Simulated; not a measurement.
SiSn7O16 (cell with a defect)

The calculation's input:

```
crystal:
  lattice:
    - [-4.8271903401, 4.8271903401, 0.0]
    - [-4.8271903401, -4.8271903401, 0.0]
    - [4.8271903401, 0.0, 6.4763045079]
  atoms:
    - { symbol: Si, position: [0.625, 0.125, 0.25] }
    - { symbol: Sn, position: [0.875, 0.375, 0.75] }
    - { symbol: Sn, position: [0.125, 0.625, 0.25] }
    - { symbol: Sn, position: [0.375, 0.875, 0.75] }
    - { symbol: Sn, position: [0.0, 1.0, 0.0] }
    - { symbol: Sn, position: [0.25, 0.25, 0.5] }
    - { symbol: Sn, position: [0.5, 0.5, 0.0] }
    - { symbol: Sn, position: [0.75, 0.75, 0.5] }
    - { symbol: O, position: [0.9315765235, 0.125, 0.25] }
    - { symbol: O, position: [0.1815765235, 0.375, 0.75] }
    - { symbol: O, position: [0.4315765235, 0.625, 0.25] }
    - { symbol: O, position: [0.6815765235, 0.875, 0.75] }
    - { symbol: O, position: [0.3184234765, 0.125, 0.25] }
    - { symbol: O, position: [0.5684234765, 0.375, 0.75] }
    - { symbol: O, position: [0.8184234765, 0.625, 0.25] }
    - { symbol: O, position: [0.0684234765, 0.875, 0.75] }
    - { symbol: O, position: [0.5, 0.1934234765, 0.0] }
    - { symbol: O, position: [0.75, 0.4434234765, 0.5] }
    - { symbol: O, position: [0.0, 0.6934234765, 0.0] }
    - { symbol: O, position: [0.25, 0.9434234765, 0.5] }
    - { symbol: O, position: [0.5, 0.8065765235, 0.0] }
    - { symbol: O, position: [0.75, 0.0565765235, 0.5] }
    - { symbol: O, position: [0.0, 0.3065765235, 0.0] }
    - { symbol: O, position: [0.25, 0.5565765235, 0.5] }
  host:
    lattice:
      - [4.8271903401, 0.0, 0.0]
      - [0.0, 4.8271903401, 0.0]
      - [0.0, 0.0, 3.238152254]
    atoms:
      - { symbol: Sn, position: [0.5, 0.5, 0.5] }
      - { symbol: Sn, position: [0.0, 0.0, 0.0] }
      - { symbol: O, position: [0.1934234765, 0.8065765235, 0.5] }
      - { symbol: O, position: [0.8065765235, 0.1934234765, 0.5] }
      - { symbol: O, position: [0.3065765235, 0.3065765235, 0.0] }
      - { symbol: O, position: [0.6934234765, 0.6934234765, 0.0] }
basis:
  ecutwfc: 420
  xc_grid: 2
kpoints:
  mp_grid: { grid: [3, 3, 3], shift: [0.0, 0.0, 0.0] }
hamiltonian:
  xc: pbe
scf:
  occupations: { method: gaussian, width: 0.02 }
output:
  forces: true
  stress: false
  eigenvalues: true
  charged_corrections: { defect_position: [0.625, 0.125, 0.25] }
  write_density: true
  write_potential: true
  elf: true
  volumetric_format: npy
relax:
  adjacent_minimum: "off"
  f_tol: 0.03
  max_steps: 40
```

Run with:

```sh
dft run input.yaml --threads 8 --pin off --max-ram 16384MiB --backend cpu --events-out ev --progress --plain --runs-dir out
```

The fields are those of the relaxed geometry.

These are results of an electronic-structure code, DFT PBE, scalar-relativistic, plane waves, PAW, not measurements.

Core electrons are frozen (PAW), and the valence fields are smoothed inside the atomic spheres.

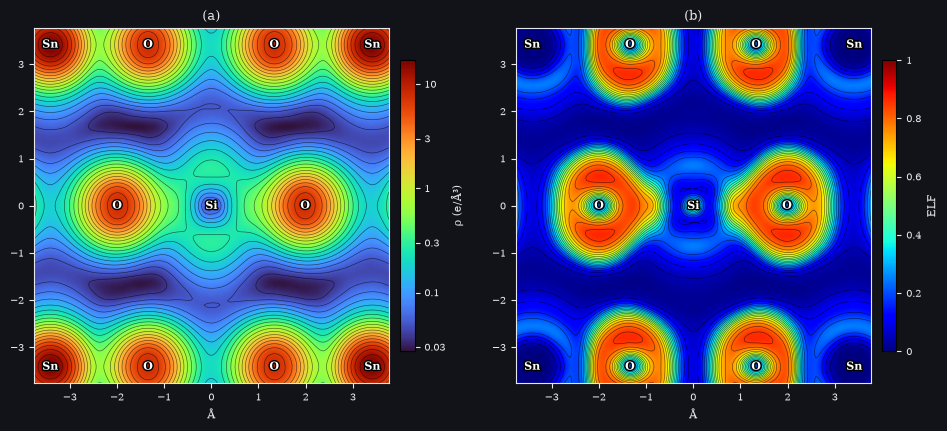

Figure 1. (a) valence charge density (pseudo); (b) ELF on the (001) plane of the calculation cell.

What does the map show?

Answer.
- Atoms in the plane: Si, Sn and O.
- Sn–O (2.08 Å): ρ is about 0.64 e/Å³ halfway; the ELF peaks at about 0.80 in the valence shell of O, 0.6 Å from its nucleus, and is about 0.25 at the midpoint (no shared electron pair shows on this line).
- Si–O (1.99 Å): the density is about 0.57 e/Å³ at the midpoint; the ELF peaks at about 0.85 between the atoms.
- Between the atoms the lowest density in this plane is 0.03 e/Å³.
- The ELF also peaks beside O, away from the bonds: lone-pair regions.

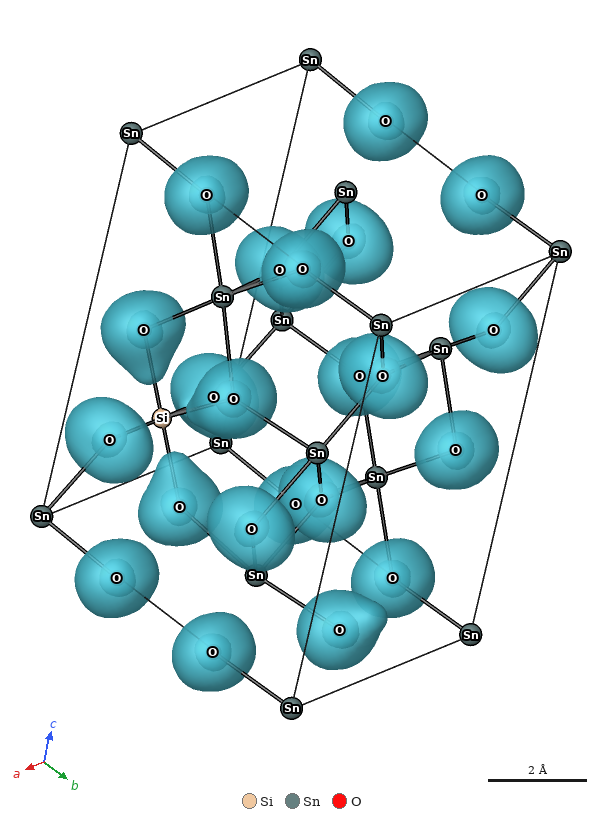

Figure 2. Isosurface of the electron localisation function at 0.7 (cyan), seen at an oblique angle. Core shells and regions of very low density are left out. Sticks mark near contacts.

Describe the localisation domains.

Answer. At this value the surface marks out six regions on O in which the atom's valence shell and bonds are merged and ten regions wrapped around O (the valence shell of each), counted in one cell of 24 atoms. Regions shared between cells count once. Along the contacts the grid gives the following. Si–O (1.86 Å): the ELF peaks at about 0.85 between the atoms. Sn–O (2.07 Å): the ELF peaks at about 0.80 in the valence shell of O, 0.6 Å from its nucleus, and is about 0.25 at the midpoint (no localised pair shows between them).

Does the calculation give a band gap?

Answer. It is gapped, with a Kohn–Sham gap of 0.32 eV at the computed k-points, an upper bound to the gap of this method.

The PBE relaxation behind this (24 atoms in its input) needed 22 s (wall time) on 8 threads of Arm Neoverse V2, with a peak memory of 1.7 GiB. The machine was shared with other jobs. The program was a development build.
